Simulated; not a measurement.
ZrO2: geometry relaxation (part 1 of 4)

System: ZrO2 (slab, 9 atoms in the cell).
Method: DFT, r2SCAN, plane waves, PAW, no spin polarisation.

The structure derives from an entry of the Crystallography Open Database. Some settings of this run were made unusual or wrong on purpose. The input holds or restrains some coordinates.

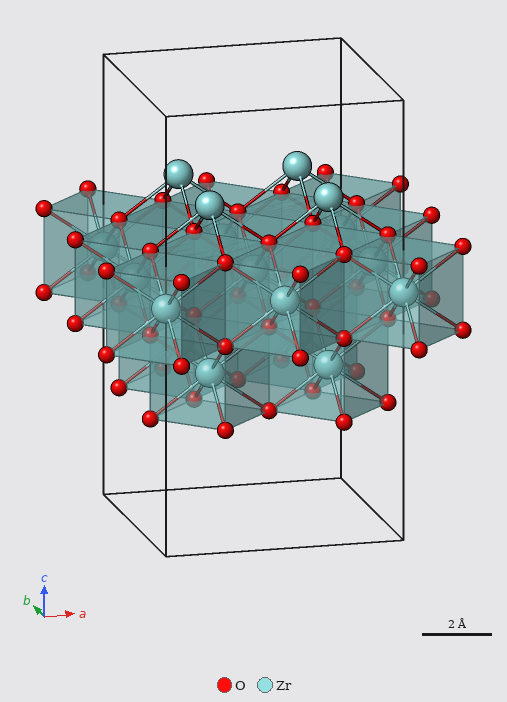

*The starting structure (polyhedral view of the 2 × 2 repeat of the cell, with the vacuum cut short, seen slightly off an axis; polyhedra are completed across the faces of the cell). An atom can appear more than once, as a periodic image.*

**What the run reported**

| quantity | value |
| --- | --- |
| outcome | converged under the restraints of the input |
| electrons treated | 72 |
| free energy | −16006.7796 eV |
| Fermi energy | −0.478 eV |
| gap on the k-point mesh | none (metallic) |
| final volume | 302.56 Å³ |
| largest force (length of the vector) at the end, held atoms and coordinates included | 10.724 eV/Å |
| hardware | 2 threads of Arm Neoverse V2, 24 GiB of memory available, shared host |
| wall time | 49 s (CPU time 95 s) |
| peak memory | 0.92 GiB |

This input holds a deliberate fault: one k-point for a small cell (`kpoints.mp_grid.grid`). One point cannot sample the zone of a small cell. The program still converged; that alone doesn't make its numbers results for the intended system.

**Input**
```yaml
crystal:
  lattice:
    - [3.5987746933, 0.0, 0.0]
    - [0.0, 3.5987746933, 0.0]
    - [0.0, 0.0, 23.361794974]
  atoms:
    - { symbol: O, position: [0.5, 0.0, 0.3638419055] }
    - { symbol: O, position: [0.0, 0.5, 0.3638419055] }
    - { symbol: Zr, position: [0.5, 0.5, 0.4183051433] }
    - { symbol: O, position: [0.0, 0.5, 0.4727683811] }
    - { symbol: O, position: [0.5, 0.0, 0.4727683811] }
    - { symbol: Zr, position: [0.0, 0.0, 0.5272316189] }
    - { symbol: O, position: [0.5, 0.0, 0.5816948567] }
    - { symbol: O, position: [0.0, 0.5, 0.5816948567] }
    - { symbol: Zr, position: [0.5, 0.5, 0.6361580945] }
basis:
  ecutwfc: 500
kpoints:
  mp_grid: { grid: [1, 1, 1] }
hamiltonian:
  xc: r2scan
scf:
  occupations: { method: gaussian, width: 0.05 }
  max_iter: 50
output:
  forces: true
  eigenvalues: true
relax:
  adjacent_minimum: "off"
  f_tol: 0.03
  max_steps: 70
  constraints: [{ sites: [0, 1, 2, 3, 4] }]
efield:
  axis: 3
  dipole_correction: true
  ramp_width: 0.04
```

Run as:
```bash
dft run input.yaml --threads 2 --pin off --max-ram 5120MiB --backend cpu --events-out ev --progress --plain --runs-dir out
```

**What the program printed**
```
The last accepted step is kept in [file] (removed where the run ends without a failure and the disk answers)
Engine: dft, aarch64-unknown-linux-gnu
Pseudopotentials: kind: paw
Pseudopotential: O, paw, valence charge 6, recommended cutoff 500 eV (meta_gga), O.paw
Pseudopotential: Zr, paw, valence charge 12, recommended cutoff 500 eV (meta_gga), Zr.paw
Functional definition: r2SCAN
  parameter k0 = 0.174
  parameter k1 = 0.065
  parameter a1 = 4.9479
  exchange = r2scan_x(k0 = k0, k1 = k1, a1 = a1)
  correlation = r2scan_c
Crystal: 9 atoms, lattice volume = 302.563 Å³
Basis set: ecut = 500 eV, 7757 PW (Γ), exchange–correlation on 108×108×720 points (64 copies of the dense FFT grid, shifted against one another)
Bands: 45, of which v1, the nominal top of the filled ones, is band 36 counted from 1 (35 counted from 0)
Symmetry: 8 space group operations
Space group: P4mm (ITA 99), of the structure as read, at distance tolerance 6.7e-5 Å
k-points: 1
Non-local potential: O, projectors of the file, l = 0: 2, l = 1: 2, l = 2: 1
Non-local potential: Zr, projectors of the file, l = 0: 3, l = 1: 2, l = 2: 2, l = 3: 2
PAW form: soft (Blöchl's): semilocal exchange-correlation on the pseudo side does not see the compensation charge
PAW frozen core: O, regenerated for the run's functional (the file was generated under x = pbe(κ = 0.804, μ = 0.2195149727645171), c = pbe(β = 0.06672455060314922))
PAW frozen core: Zr, regenerated for the run's functional (the file was generated under x = pbe(κ = 0.804, μ = 0.2195149727645171), c = pbe(β = 0.06672455060314922))
PAW one-centre angular grid: O, 302 points (default); XC on 160 Gauss nodes
PAW one-centre angular grid: Zr, 590 points (default); XC on 160 Gauss nodes
Initial density: superposition of atomic densities (neutral atoms: chi_scale 0, normalization atom), corrected by the library's trained network
Initial wavefunctions: pseudopotential atomic-orbital guess
Functional: x = r2scan, c = r2scan; τ floored in thin density (d = 2e-4 eV/Å³)
```
